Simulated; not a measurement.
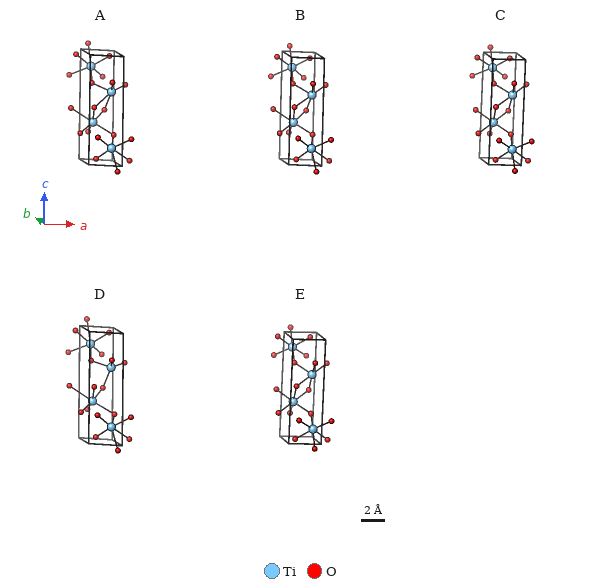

5 geometries from one relaxation of solid TiO2 (set up in P1), in shuffled order. Style: ball-and-stick. Shown: the cell of the calculation, reduced to other axes, slightly off an axis. Lengths and directions refer to the drawn axes.

Case: all atoms moved at random, sigma 0.25 Å for each component, cell strained at random, sigma 0.06; relaxed back.

The calculation used DFT PBE, scalar-relativistic, plane waves, PAW. (plane-wave cutoff 420 eV; k-point mesh 4 × 8 × 4; occupations gaussian; smearing width 0.05 eV; no spin polarisation; cell and atoms relaxed; force threshold 0.01 eV/Å; at most 80 steps)

### Put them in the order of the run, from the start to the converged end.

D, A, B, C, E. They are steps 0, 1, 2, 3, 10, at +761 meV per atom, +353 meV per atom, +103 meV per atom, +9.4 meV per atom relative to the last. The energy falls by 761 meV per atom in 8 accepted moves (10 points after the start). The largest force component goes from 6.7 to 0.0038 eV/Å. The pressure goes from −2.14 to −0.02 GPa. The SCF was repeated twice at an unchanged geometry on a basis and grid sized afresh for the cell, which shifted the energy by 2.5 meV per atom at most. An O atom moves most relative to the cell: 0.48 Å along [0 −3 −1]. Largest moves by element: O 0.48 Å, Ti 0.40 Å. The volume changes by −12.1 %, with a 3.075 → 2.976 Å (−3.2 %), b 5.099 → 4.971 Å (−2.5 %), c 10.275 → 9.525 Å (−7.3 %), α 93.4° → 90.0°, β 94.4° → 90.0°, γ 91.5° → 90.0°. Some distances before and after: Ti–Ti 3.867 → 3.123 Å, Ti–Ti 3.839 → 3.123 Å, O–Ti 2.508 → 1.905 Å, O–Ti 2.462 → 1.905 Å. New near contacts form, among them: O–Ti (2.43 → 1.90 Å), O–Ti (2.46 → 1.90 Å). Bond angles that change, for instance: O–Ti–O 129.4° → 89.4°, Ti–O–Ti 136.6° → 101.0°, O–Ti–O 137.2° → 172.2°. The space group (tolerance 0.01 Å) goes from P1 (No. 1) to Pnma (No. 62).

Cost: the PBE cell relaxation behind this (12 atoms in its input) needed 7.4 min (wall time) on 2 threads of Arm Neoverse V2, with a peak memory of 0.8 GiB. The command was `dft run input.yaml --threads 2 --pin off --max-ram 5120MiB --backend cpu --events-out ev --progress --plain --runs-dir out`. The host was shared, and the program was a development build.
